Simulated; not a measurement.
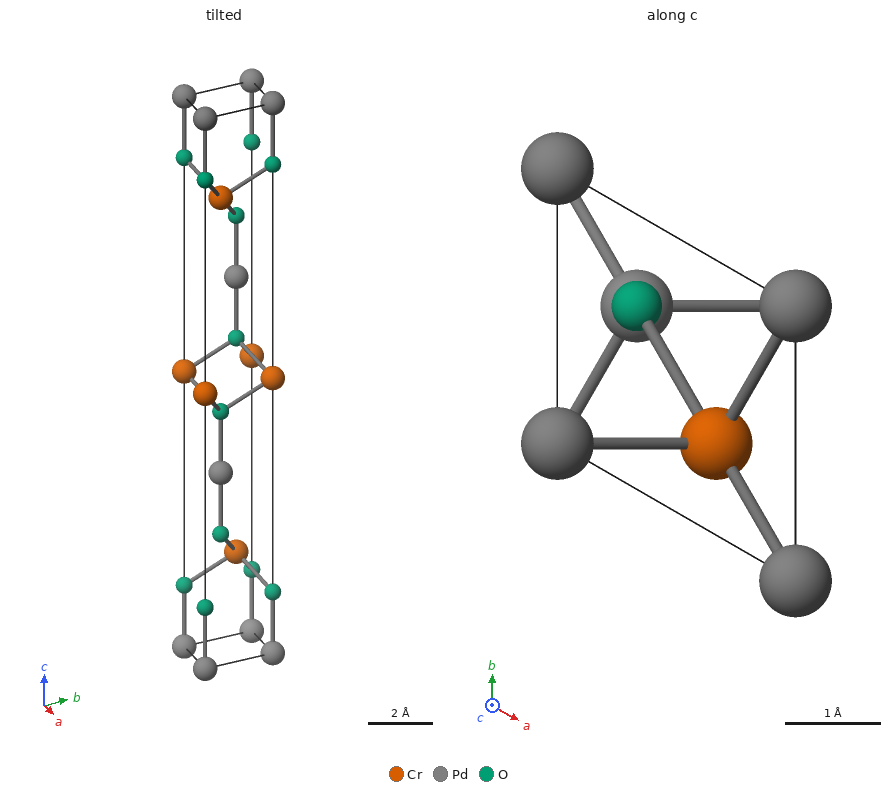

Structure drawing (ball-and-stick), viewed slightly off an axis and along the c axis. The parallelepiped is the conventional unit cell.

The cell is given by a = 2.894 Å, b = 2.894 Å, c = 17.752 Å, α = 90.00°, β = 90.00°, γ = 120.00°.

### Formula?

CrPdO2. The cell holds 3 Cr, 3 Pd, 6 O, counting shared atoms by their share.

### Identify the space group.

R-3m (No. 166), with Cr on 3b, Pd on 3a and O on 6c.

### How many neighbours does O have, and of what kind?

Three Cr and one Pd in a distorted tetrahedral arrangement (about 1.9 Å to Cr, 2.0 Å to Pd).

It goes back to a structure listed in the Materials Project. The cell was then strained or its atoms displaced on purpose. It went into a calculation with the program.

At this level of theory the run's own cell isn't at rest (compressed, at 15 GPa), so its distances can differ from those at equilibrium, the more so the softer the solid.

Timing: the run behind this (4 atoms in its input) took 11 s on 2 threads of Arm Neoverse V2, with a peak memory of 0.49 GiB. The host was shared, and the program was a development build.
